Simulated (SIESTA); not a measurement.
# A series of single points on ZnO

System: ZnO (P6₃mc, 4 atoms in the cell).
Method: Kohn-Sham DFT of a periodic cell, PBEsol, PseudoDojo 0.4 standard, converted to PSML, no spin polarisation (SIESTA 5.4.2).

The 7 runs differ only in the geometry, by an even scaling of the cell at fixed fractional positions. The structure derives from an entry of the Crystallography Open Database.

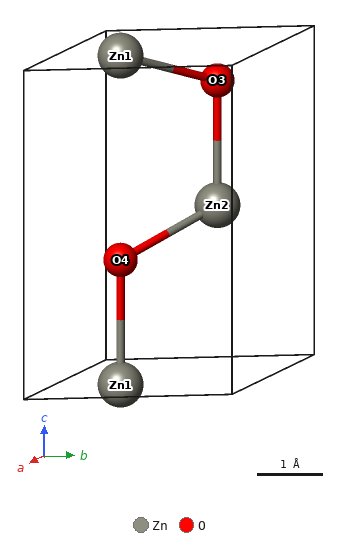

Figure 1. The structure of run 4 (ball-and-stick view of the cell of the calculation, seen slightly off an axis; atoms are numbered from 1 in the order of the input).

### Input of run 4
```
SystemName                      zincite
SystemLabel                     ZnO
NumberOfSpecies                 2
NumberOfAtoms                   4
%block ChemicalSpeciesLabel
  1  30 Zn
  2   8 O
%endblock ChemicalSpeciesLabel

LatticeConstant                 1.0 Ang
%block LatticeVectors
     3.2493080000     0.0000000000     0.0000000000
    -1.6246540000     2.8139832727     0.0000000000
     0.0000000000     0.0000000000     5.2057090000
%endblock LatticeVectors
AtomicCoordinatesFormat         Fractional
%block AtomicCoordinatesAndAtomicSpecies
     0.6666666667     0.3333333333     0.0000000000  1  Zn
     0.3333333333     0.6666666667     0.5000000000  1  Zn
     0.3333333333     0.6666666667     0.8790100000  2  O
     0.6666666667     0.3333333333     0.3790100000  2  O
%endblock AtomicCoordinatesAndAtomicSpecies

%block kgrid.MonkhorstPack
    9   0   0  0.0
    0   9   0  0.0
    0   0   5  0.0
%endblock kgrid.MonkhorstPack
XC.Functional                   GGA
XC.Authors                      PBEsol
PAO.BasisSize                   DZP
PAO.EnergyShift                 0.003 Ry
Mesh.Cutoff                     800 Ry
OccupationFunction              FD
ElectronicTemperature           0.05 eV
MaxSCFIterations                120
SCF.MustConverge                false
SCF.Mixer.Method                Pulay
SCF.Mixer.Weight                0.25
SCF.Mixer.History               8
SCF.DM.Tolerance                5.0e-05
SCF.H.Tolerance                 1.0e-03 eV
WriteForces                     true
Charge.Mulliken                 end
Charge.Hirshfeld                end
Charge.Voronoi                  end
SaveRho                         true
SaveElectrostaticPotential      true
%block PAO.Basis
  Zn 5
  n=3 0 2
    2.276 0.000
  n=4 0 2
    6.317 0.000
  n=3 1 2
    2.537 0.000
  n=4 1 1
    6.317
  n=3 2 2
    4.164 0.000
%endblock PAO.Basis
```

Command:
```bash
siesta ZnO.fdf > ZnO.out 2>&1
```

Lattice vectors (Å) and fractional positions of run 4:
```
   3.249308    0.000000    0.000000
  -1.624654    2.813983    0.000000
   0.000000    0.000000    5.205709
Zn  0.666667  0.333333  0.000000
Zn  0.333333  0.666667  0.500000
O   0.333333  0.666667  0.879010
O   0.666667  0.333333  0.379010
```

Run 3 has the same physical settings and fractional positions; its lattice vectors (Å) are:
```
   3.227500    0.000000    0.000000
  -1.613750    2.795097    0.000000
   0.000000    0.000000    5.170770
```

### Results, with one run withheld

```csv
run,volume per atom (Å³),"free energy per atom, from the lowest run given (meV)",pressure (GPa),gap on the mesh (eV)
1,11.186,19.60,9.59,1.02
2,11.424,7.99,6.17,0.98
3,11.662,?,?,?
4,11.900,0.00,−0.65,0.92
5,12.138,3.03,−3.30,0.88
6,12.376,9.87,−5.83,0.85
7,12.614,20.28,−8.05,0.82
```

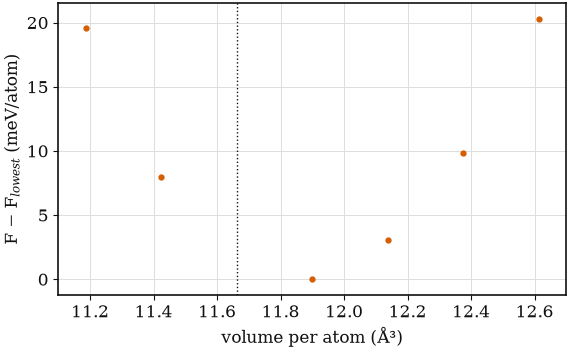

Figure 2. Free energy per atom of the runs given; the dotted line marks run 3.

Fit the runs given and predict run 3.

A cubic polynomial in V^(−2/3) (the Birch–Murnaghan form), fitted to the 6 runs given, misses them by at most 0.09 meV per atom. With x = V^(−2/3) − 0.19162 Å⁻², it reads F = 0.18096 − 456.84 x + 3.368e+05 x² − 55990 x³ (meV per atom). At run 3 it gives 1.59 meV per atom, and the run itself gives 1.38. The slope of the fit gives a pressure −dF/dV of 2.58 GPa there, and the run prints 2.64 GPa. The two needn't agree exactly: the fit is approximate, and the printed stress carries an error of its own. The fit has its minimum at 11.859 Å³ per atom, where V d²F/dV² gives 150 GPa. Cell shape and fractional positions are held, so this is the stiffness under even scaling; the relaxed bulk modulus wasn't computed. The gap on the mesh goes, without turning, from 1.02 eV in run 1 to 0.82 eV in run 7; run 3 has 0.95 eV. These are gaps of this functional on this mesh, which can miss the band edges; they aren't the measured gap.

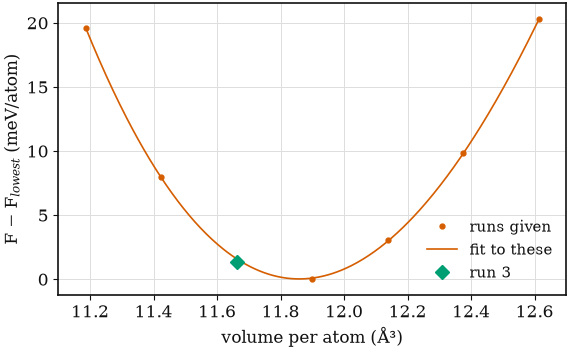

Figure 3. The fit and the withheld run.

### Some lines of the output (run 3)
```
[...]
outcell: Cell volume (Ang**3)        :     46.6464
stepf: Fermi-Dirac step function
siesta: Etot    =    -12245.096143
siesta: FreeEng =    -12245.108518
        iscf     Eharris(eV)        E_KS(eV)     FreeEng(eV)     dDmax    Ef(eV) dHmax(eV)
siesta: E_KS(eV) =           -12266.6718
siesta: E_KS - E_eggbox =    -12266.6718
siesta: Etot    =    -12266.671811
siesta: FreeEng =    -12266.671812
siesta:         Fermi =      -3.607752
siesta: Cell volume =         46.646424 Ang**3
    Orbital volume contribution        =           1.632127 eV
```

Notes: Points of doubt noted for this run: mulliken charges of long orbitals; valence orbitals made in semicore potential. With a small basis of atomic orbitals these values can differ much from converged plane-wave results.

Cost: 7 timed runs behind this (PBEsol single point; inputs of 4 atoms) took 30 to 33 s of wall time each (median 31 s), on one thread of Arm Neoverse V2. The hosts were shared, so the times are rough.
